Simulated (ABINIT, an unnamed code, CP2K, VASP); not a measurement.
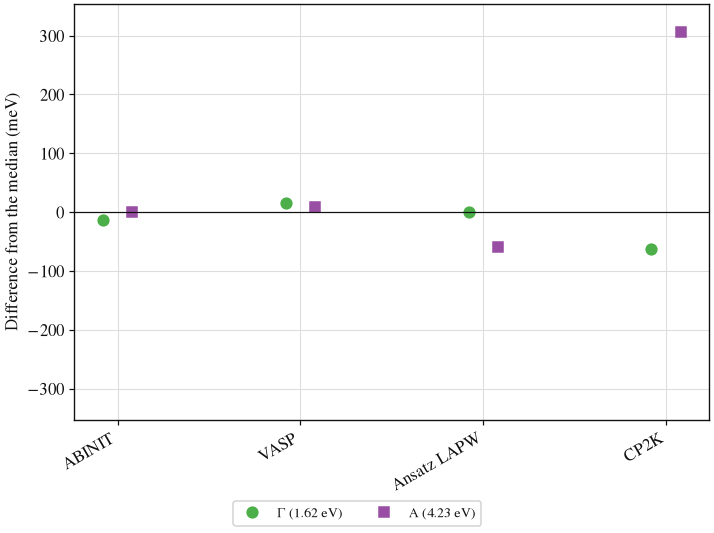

Lowest conduction level at each named k point, counted from the valence-band top at A, for La2O3, space group P1, 5 atoms in the cell, atoms moved at random, drawn with an rms of 0.05 Å; a = 6.37 Å, b = 6.37 Å, c = 3.29 Å, α = 90.00°, β = 90.00°, γ = 120.00°. Four programs ran PBE (no spin polarisation, no spin-orbit coupling) on the same cell and 5×5×8 k mesh. The plot shows each result less the median of the plane-wave and all-electron runs, which the legend gives. In reduced coordinates of the cell that was run, A is (0, 0, 0.5).

What spread should one expect between these programs?

Answer. The plane-wave and all-electron programs (VASP, ABINIT and unnamed-code LAPW) agree within 68 meV at these points. CP2K departs by up to +307 meV (at A).

```csv
program,kind,valence electrons,Γ (eV),A (eV)
ABINIT,plane waves,40,1.603,4.227
VASP,plane waves,40,1.632,4.235
unnamed-code LAPW,all-electron,–,1.616,4.167
CP2K,local basis,40,1.553,4.534
```

Settings. JTH PAW PBE v2.0, 626 eV cutoff, Fermi-Dirac smearing of 0.05 eV (ABINIT 10.8.3 (patched build)). VASP PAW PBE potentials, release 64 (La, O), 520 eV cutoff, Fermi-Dirac smearing of 0.05 eV (VASP). all-electron LAPW, Fermi-Dirac smearing of 0.05 eV (unnamed code). GTH_POTENTIALS La GTH-PBE-q11; POTENTIAL_UZH O GTH-PBE-q6; TZVP-MOLOPT-SR-GTH, TZVP-MOLOPT-PBE-GTH basis, Fermi-Dirac smearing of 0.05 eV (CP2K 2026.2).

Spin-orbit coupling is left out, which matters for La. Semilocal functionals put the empty 4f levels of La too low. LDA, GGA and most meta-GGA functionals understate gaps. The cell comes from a database of computed structures, and whether it is the stable form of this composition wasn't checked. CP2K: the basis of atomic orbitals isn't converged, which shifts gaps and empty levels.

Time and hardware:

|  | VASP | ABINIT | unnamed code | CP2K |
| --- | --- | --- | --- | --- |
| wall time | – | – | 121 s | – |
| run on | 1 core | 1 thread | 4 threads | 1 thread |
| processor | Intel Xeon Platinum 8488C (Sapphire Rapids) | Intel Xeon Platinum 8488C (Sapphire Rapids) | AMD EPYC 7R43 (Zen 3) | Arm Neoverse V1 |
| launch command | `mpirun -np 1 vasp_std > vasp.out` | `abinit run.abi > log 2>&1` | `dft run input.yaml --threads 4 --pin off --max-ram 14336MiB --backend cpu --events-out ev --progress --plain --runs-dir out` | `OMP_NUM_THREADS=1 cp2k.psmp -i la2o3_scf.inp -o la2o3_scf.out` |

Each run was timed once on a shared host, so it is rough. A run may also have computed things that aren't shown. The unnamed code was a development build.
